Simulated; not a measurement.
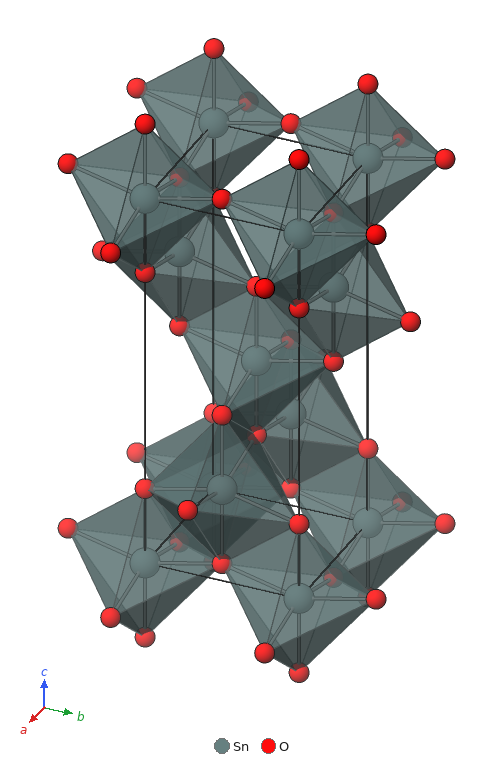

The figure gives a polyhedral picture of the atoms, viewed from a general direction. The edges of the drawn cell (a repeat of the simulation cell) are marked. Some neighbours outside the box are added.

SnO$_{2}$, a = 4.00 Å, b = 4.10 Å, c = 10.20 Å, α = 90.00°, β = 90.00°, γ = 90.00°.

Results below were computed with an electronic-structure code, DFT r2SCAN, scalar-relativistic, plane waves, PAW; the settings were cutoff 500 eV, k-points about 0.22 Å⁻¹ apart, Gaussian smearing of 0.05 eV, no spin polarisation.

> Predict the gap.

A semiconductor at this level, with a gap of 2.12 eV on the k-mesh (the true edges may lie between mesh points, so the gap can be somewhat smaller).

> Would the cell expand or shrink if it could?

The computed pressure is -3.9 GPa (stretched: it would shrink). The stress isn't hydrostatic: its largest component is 8.3 GPa in size.

The structure comes from a structure listed in the Materials Project. The cell was then strained or its atoms displaced on purpose. It was run through an electronic-structure code as a DFT input.

The r2SCAN single point behind this (6 atoms in its input) took 44 s on one thread of Intel Xeon at 2.7 GHz, with a peak memory of 0.83 GiB. Command: `dft run input.yaml --threads 1 --pin off --max-ram 2560MiB --backend cpu --events-out ev --progress --plain --runs-dir out`. The host was shared, so the time is rough. The program was a development build.
